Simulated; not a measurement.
Single-point calculation, with input and output: TiSi₂

The run: single-point calculation of TiSi₂ (Immm, 3 atoms in the cell). Method and program: DFT r2SCAN, scalar-relativistic, plane waves, PAW, no spin polarisation.

The structure derives from a Materials Project entry. Figures and captions count atoms from 1; the log counts them from 0 in places.

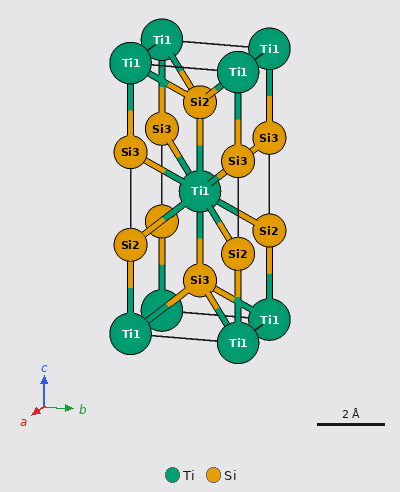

The structure as given in the input (ball-and-stick view of the cell 2 times as large as that of the calculation, set on its symmetry axes, seen slightly off an axis; atoms are numbered from 1 in the order of the input). An atom can appear more than once, as a periodic image.

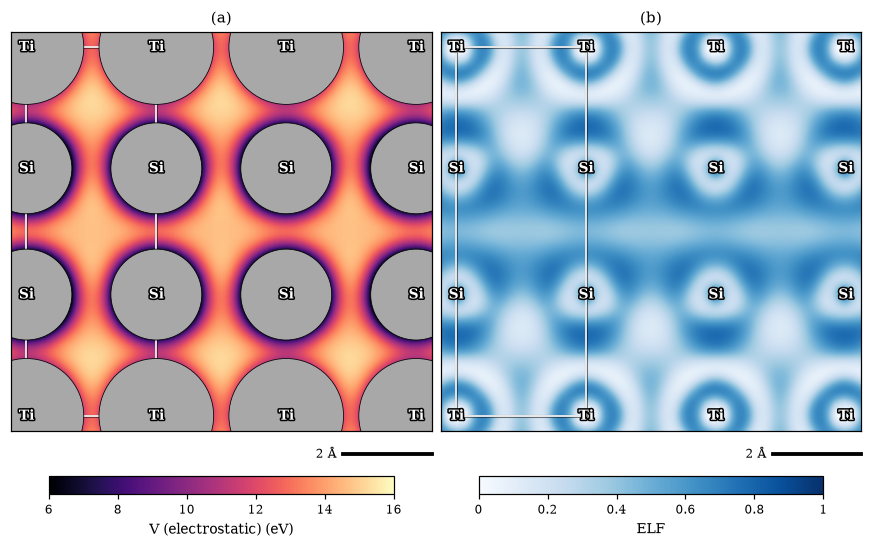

(a) electrostatic potential energy of an electron; (b) electron localisation function on the (010) plane of the conventional cell. Grey discs, where drawn, cover atomic cores. Ti–Si (2.75 Å): the ELF is about 0.45 at the midpoint. The strong features right at Ti lie inside the PAW spheres (semicore, d or f shells) and say nothing about bonding. Outside the cores the potential energy rises away from the atoms and is highest about 1.7 Å from the nearest atoms; outside the discs it spans about 9 eV, and its zero is arbitrary. The plotted fields are those of the smooth pseudo-waves, so they aren't physical inside the PAW spheres.

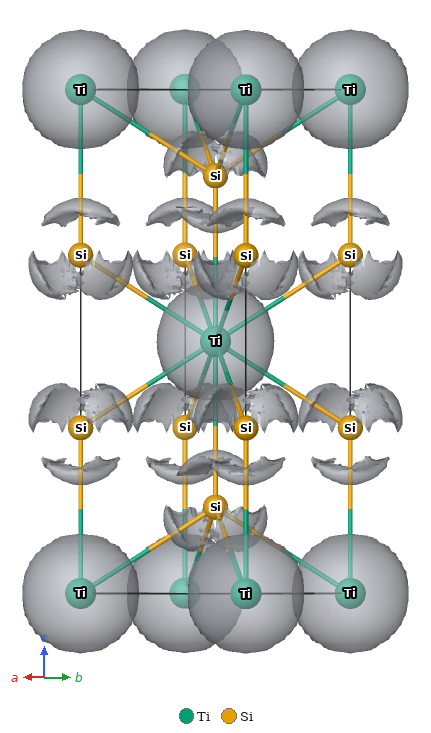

Isosurface of the valence electron density at 0.4 e/Å³ (grey), seen at an oblique angle. Sticks mark near contacts. The outline is the cell set on symmetry axes. At this value the density breaks into separate islands; it holds about 50 % of the electrons treated as valence (semicore included). It is pinched off along the Ti–Si (2.66 Å) and Ti–Si (2.75 Å) contacts. On the grid the lowest density along these lines, outside the cores, is 0.27 e/Å³ (Ti–Si, 2.66 Å) and 0.27 e/Å³ (Ti–Si, 2.75 Å).

The input that produced these results follows, with the program's output.

Input file
```yaml
crystal:
  lattice:
    - [-1.4732301176, 1.6960728688, 4.1823458309]
    - [1.4732301176, -1.6960728688, 4.1823458309]
    - [1.4732301176, 1.6960728688, -4.1823458309]
  atoms:
    - { symbol: Ti, position: [0.0, 0.0, 0.0] }
    - { symbol: Si, position: [0.328800063, 0.328800063, 0.0] }
    - { symbol: Si, position: [0.671199937, 0.671199937, 0.0] }
basis:
  ecutwfc: 500
kpoints:
  mp_grid: { grid: [16, 16, 16] }
hamiltonian:
  xc: r2scan
scf:
  occupations: { method: gaussian, width: 0.15 }
output:
  forces: true
  stress: true
  eigenvalues: true
  write_density: true
  write_potential: true
  elf: true
  volumetric_format: npy
```

Launch command:
```bash
dft run input.yaml --threads 2 --pin off --max-ram 5120MiB --backend cpu --events-out ev --progress --plain --runs-dir out
```

Log
```
Engine: dft, x86_64-unknown-linux-gnu
Pseudopotentials: kind: paw
Pseudopotential: Ti, paw, valence charge 12, recommended cutoff 500 eV (meta_gga), Ti.paw
Pseudopotential: Si, paw, valence charge 4, recommended cutoff 500 eV (meta_gga), Si.paw
Functional definition: r2SCAN
  parameter k0 = 0.174
  parameter k1 = 0.065
  parameter a1 = 4.9479
  exchange = r2scan_x(k0 = k0, k1 = k1, a1 = a1)
  correlation = r2scan_c
Crystal: 3 atoms, lattice volume = 41.802 Å³
Basis set: ecut = 500 eV, 1077 PW (Γ), exchange–correlation on 144×144×144 points (64 copies of the dense FFT grid, shifted against one another)
Bands: 14, of which v1, the nominal top of the filled ones, is band 10 counted from 1 (9 counted from 0)
Symmetry: 8 space group operations
Space group: Immm (ITA 71), of the structure as read, at distance tolerance 3.5e-5 Å
k-points: 621 of 4096
Non-local potential: Ti, projectors of the file, l = 0: 3, l = 1: 2, l = 2: 3, l = 3: 1
Non-local potential: Si, projectors of the file, l = 0: 2, l = 1: 2, l = 2: 2
PAW form: soft (Blöchl's): semilocal exchange-correlation on the pseudo side does not see the compensation charge
PAW frozen core: Ti, regenerated for the run's functional (the file was generated under x = pbe(κ = 0.804, μ = 0.2195149727645171), c = pbe(β = 0.06672455060314922))
PAW frozen core: Si, regenerated for the run's functional (the file was generated under x = pbe(κ = 0.804, μ = 0.2195149727645171), c = pbe(β = 0.06672455060314922))
PAW one-centre angular grid: Ti, 590 points (default); XC on 160 Gauss nodes
PAW one-centre angular grid: Si, 302 points (default); XC on 160 Gauss nodes
Initial density: superposition of atomic densities (neutral atoms: chi_scale 0, normalization atom), corrected by the library's trained network
Initial wavefunctions: pseudopotential atomic-orbital guess
Functional: x = r2scan, c = r2scan; τ floored in thin density (d = 2e-4 eV/Å³)
SCF iter   1: F=—  HF=-3783.517341 eV  |F-HF|=—  |Δ(HF+E_count)|=         —  Δρ=1.12e-2  dr2=4.63e-2  dr2_τ=2.45e-2  ethr=1.77e-3  ⟨swp⟩=5.0  Hψ=50436  notcnv=0
preconditioner: auto → Kerker (q_TF=auto, 2.413 Å⁻¹)  [metal: Δε(μ)=0.002 eV  Ē_g=7.213 eV  σ=0.150 eV  W_gap=0.01  n_scr=10 (ndim 8)  ℏωp=19.9 eV  f_vac=0.000  D(μ)=1.18/eV (n_scr^D=10)]
SCF iter   2: F=—  HF=-3783.566965 eV  |F-HF|=—  |Δ(HF+E_count)|=   4.96e-2  Δρ=4.76e-3  dr2=9.65e-3  dr2_τ=6.64e-4  ethr=2.32e-4  ⟨swp⟩=2.0  Hψ=21488  notcnv=0  defer=128
SCF iter   3: F=—  HF=-3783.566777 eV  |F-HF|=—  |Δ(HF+E_count)|=   1.88e-4  Δρ=2.91e-3  dr2=3.44e-3  dr2_τ=3.93e-5  ethr=4.82e-5  ⟨swp⟩=1.0  Hψ=8566  notcnv=0  defer=128
SCF iter   4: F=—  HF=-3783.566507 eV  |F-HF|=—  |Δ(HF+E_count)|=   2.70e-4  Δρ=2.36e-4  dr2=1.67e-5  dr2_τ=7.45e-7  ethr=1.72e-5  ⟨swp⟩=2.7  Hψ=13910  notcnv=0  defer=128
SCF iter   5: F=—  HF=-3783.566519 eV  |F-HF|=—  |Δ(HF+E_count)|=   1.16e-5  Δρ=3.83e-5  dr2=4.34e-7  dr2_τ=2.46e-8  ethr=8.34e-8  ⟨swp⟩=2.1  Hψ=12862  notcnv=0  defer=128
SCF iter   6: F=-3783.566519 eV  HF=-3783.566519 eV  |F-HF|=3.07e-8  |Δ(HF+E_count)|=   3.13e-7  Δρ=1.02e-5  dr2=3.58e-8  dr2_τ=9.83e-10  ethr=5.00e-10  ⟨swp⟩=9.3  Hψ=58700  notcnv=0
SCF 1 converged in 6 iterations: F = -3783.566519 eV  dr2 = 3.58e-8
  greatest PAW one-centre occupation: 1.002 electrons in one spin orbital (limit 2), on the Ti atom at site 0 (counted from 0), in its partial waves of l = 1
SCF converged after 6 iterations
Free energy (F): -3783.566519 eV
Harris-Foulkes:  -3783.566519 eV  (|F-HF|=3.07e-8)
Internal energy: -3783.553098 eV  (E = F + TS)
E sigma→0 (E₀):  -3783.559808 eV
Entropy (-TS):   -0.013421 eV (-4.474 meV/atom)
Fermi energy:    12.688272 eV
--- Per-component energies (eV) ---
  E_band       = -120.641691
  E_kinetic    = 359.982967
  E_local      = -1009.600509  (includes V_loc(G=0)·N_el)
  E_nonlocal   = 55.277703
  E_hartree    = 441.760688
  E_xc         = -199.547667
  E_vxc        = -238.250354  (∫ρ·V_xc dr)
  E_paw        = -2095.488685  (= ΣΔE_a)
  E_vpaw       = -185.097732  (= ΣTr[D̂ρ^β])
  E_aug_tail   = 0.000096  (compensation charges beyond the density's cutoff)
  E_vtau       = 13.527049  (kinetic-family band-sum trace: ∫τ·v_τ [+ j·A + Jᵃ·Aᵃ] dr)
  E_ewald      = -1335.531367
  E_core_change = -0.406323  (= ΣΔE_core)
  E_smearing   = -0.013421  (= −TS)
  E_closure    = -0.000000  (closes the sum)
  Σ components = -3783.566519   (vs F -3783.566519, Δ=0.00e0)
--- Forces (eV/Å), atoms counted from 1 ---
  atom   1  Ti     0.00000000     0.00000000     0.00000000
  atom   2  Si     0.00000000     0.00000000    -0.02373949
  atom   3  Si     0.00000000     0.00000000     0.02373949
  max |Σ_I F_I| component: 3.47e-18 eV/Å
--- Stress (GPa, compression-positive) ---
       -0.119930       0.000000       0.000000
        0.000000       0.145554       0.000000
        0.000000       0.000000       0.008692
  P = ⅓ Tr σ = 0.0114 GPa (0.114 kbar)
--- Band table (eV; the first three rows and the last of 621) ---
  k-point 0: bands = ["-45.9231", "-21.1966", "-21.1757", "-20.9256", "-0.7906", "7.5602", "8.3565", "10.3904", "11.9788", "13.4351", "14.9552", "15.3366", "16.1083", "16.7826"]
  k-point 1: bands = ["-45.9214", "-21.1945", "-21.1784", "-20.9394", "-0.6651", "7.6647", "8.3145", "10.2375", "11.9613", "13.0675", "14.7816", "15.1522", "16.4825", "16.7476"]
  k-point 2: bands = ["-45.9163", "-21.1885", "-21.1859", "-20.9783", "-0.2921", "7.9501", "8.1755", "9.9035", "11.9177", "12.2833", "13.8723", "15.4164", "16.6515", "16.8715"]
  k-point 620: bands = ["-45.9228", "-21.2092", "-21.1766", "-20.9260", "0.4391", "3.2505", "11.2614", "11.3034", "12.2444", "13.2680", "14.8491", "15.1348", "15.3988", "16.7040"]
```

Summary

| quantity | value |
| --- | --- |
| outcome | converged |
| space group (tolerance 0.01 Å) | Immm (71) |
| electrons treated | 20 |
| free energy | −3783.5665 eV |
| Fermi energy | 12.688 eV |
| gap on the k-point mesh | none (metallic) |
| pressure | 0.01 GPa |
| largest force (length of the vector) | 0.024 eV/Å |
| hardware | 2 threads of Intel Xeon @ 2.50GHz (Skylake/Cascade Lake), 192 GiB of memory available, shared host |
| wall time | 53 s (CPU time 1.7 min) |
| peak memory | 0.92 GiB |
